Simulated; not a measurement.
# Calculations on ScAl

**1. Vibrations**

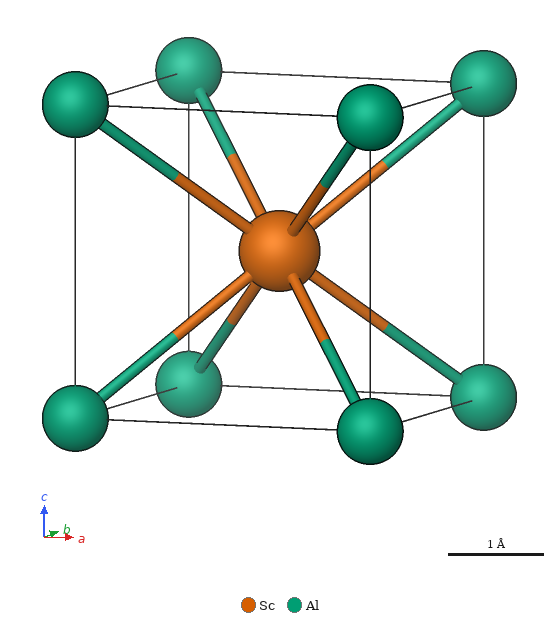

Lattice vibrations of a crystal of ScAl at 0.98 times its rest volume, at the zone centre. Style: ball-and-stick. Shown: the cell of the calculation, slightly off an axis.

Theory: DFT PBEsol, scalar-relativistic, plane waves, PAW.

Input
```yaml
crystal:
  lattice:
    - [3.3254203779, 0.0, 0.0]
    - [0.0, 3.3254203779, 0.0]
    - [0.0, 0.0, 3.3254203779]
  atoms:
    - { symbol: Sc, position: [0.5, 0.5, 0.5] }
    - { symbol: Al, position: [0.0, 0.0, 0.0] }
basis:
  ecutwfc: 420
kpoints:
  mp_grid: { grid: [12, 12, 12] }
hamiltonian:
  xc: pbesol
scf:
  occupations: { method: fermi_dirac, width: 0.15 }
output:
  eigenvalues: true
phonons:
  method: dfpt
  eigenvectors: true
```

Command:
```bash
dft run input.yaml --threads 1 --pin off --max-ram 3072MiB --backend cpu --events-out ev --progress --plain --runs-dir out
```

The frequencies depend somewhat on the k-mesh and the smearing.

### Give the spectrum at this point.

The calculation's cell holds 2 atoms, so there are 3 optical modes, in 1 level. The optical modes span T₁u. No level is unstable.

```
level  symmetry  frequency (cm⁻¹)         activity
    1       T₁u               299  infrared-active
```

In this calculation the crystal has no gap, so free carriers would screen its infrared response.

The modes drawn as arrows (one member of each degenerate set):

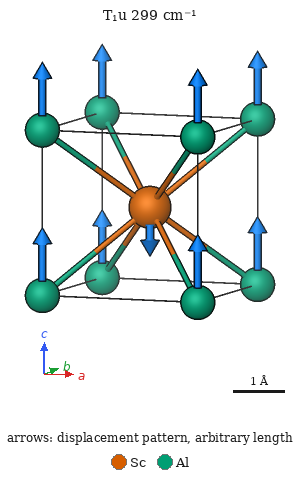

**2. One mode**

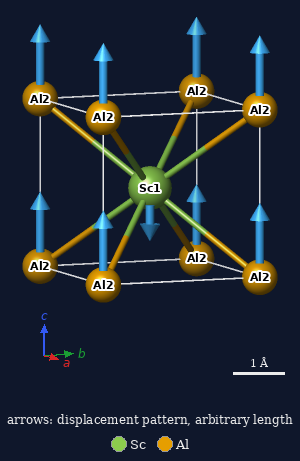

One vibrational mode of solid ScAl at the zone centre. The blue arrows are the displacements of the atoms (eigenvector over the root of the mass), of arbitrary overall length and sign. The picture is a ball-and-stick view of the cell of the calculation, seen slightly off an axis.

All numbers below come from DFT PBEsol, scalar-relativistic, plane waves, PAW. Settings: plane-wave cutoff 420 eV; k-point mesh 12 × 12 × 12; occupations fermi dirac; smearing width 0.15 eV; no spin polarisation.

The frequencies depend somewhat on the k-mesh and the smearing.

**Give the symmetry, activity and frequency of this mode.**

This is the T₁u mode (triply degenerate; one member of the set is drawn) at 289 cm⁻¹, the only optical level, infrared-active by symmetry. The Al sublattice moves against the Sc sublattice, along c; the kinetic energy is shared as Al 62 %, Sc 38 %. In this calculation the crystal has no gap, so free carriers would screen its infrared response.

**3. One mode**

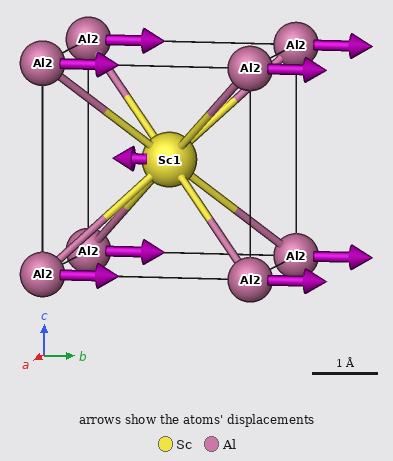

One vibrational mode of a crystal of ScAl relaxed at 5 GPa at the zone centre. The purple arrows are the displacements of the atoms (eigenvector over the root of the mass), of arbitrary overall length and sign. The picture is a ball-and-stick view of the cell of the calculation, seen slightly off an axis.

All numbers below come from DFT PBEsol, scalar-relativistic, plane waves, PAW.

Input file:
```yaml
crystal:
  lattice:
    - [3.2864339574, 0.0, 0.0]
    - [0.0, 3.2864339574, 0.0]
    - [0.0, 0.0, 3.2864339574]
  atoms:
    - { symbol: Sc, position: [0.5, 0.5, 0.5] }
    - { symbol: Al, position: [0.0, 0.0, 0.0] }
basis:
  ecutwfc: 420
kpoints:
  mp_grid: { grid: [12, 12, 12] }
hamiltonian:
  xc: pbesol
scf:
  occupations: { method: fermi_dirac, width: 0.15 }
output:
  eigenvalues: true
phonons:
  method: dfpt
  eigenvectors: true
```

Launched with:
```bash
dft run input.yaml --threads 1 --pin off --max-ram 3072MiB --backend cpu --events-out ev --progress --plain --runs-dir out
```

The frequencies depend somewhat on the k-mesh and the smearing.

Describe the mode and give its frequency.

This is the T₁u mode (triply degenerate; one member of the set is drawn) at 39.1 meV, the only optical level, infrared-active by symmetry. The Al sublattice moves against the Sc sublattice, along b; the kinetic energy is shared as Al 62 %, Sc 38 %. In this calculation the crystal has no gap, so free carriers would screen its infrared response.

**4. Softest mode**

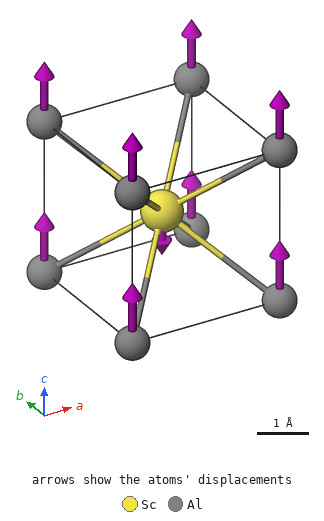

The lowest optical mode of crystalline ScAl at 1.02 times its rest volume, space group Pm-3m (No. 221), at the zone centre. Displacements are drawn as purple arrows; their common scale and sign are arbitrary. Style: ball-and-stick. Shown: the cell of the calculation, from a free direction.

The calculation used DFT PBEsol, scalar-relativistic, plane waves, PAW. Set-up: plane-wave cutoff 420 eV; k-point mesh 12 × 12 × 12; occupations fermi dirac; smearing width 0.15 eV; no spin polarisation.

The frequencies depend somewhat on the k-mesh and the smearing.

Is this crystal at a minimum with respect to the drawn distortion?

Answer. Yes: this softest mode has a real frequency, and so have all others here. That speaks for this wave vector alone: the rest of the zone isn't judged here. This is the T₁u mode (triply degenerate; one member of the set is drawn) at 280 cm⁻¹, the only optical level, infrared-active by symmetry. The Al sublattice moves against the Sc sublattice, along c; the kinetic energy is shared as Al 62 %, Sc 38 %. In this calculation the crystal has no gap, so free carriers would screen its infrared response.

Run times: 4 timed runs behind this (PBEsol phonon) needed 17 to 23 s of wall time each, on one thread of Arm Neoverse V1 or Intel Xeon at 2.7 GHz. The hosts were shared, and the program was a development build.
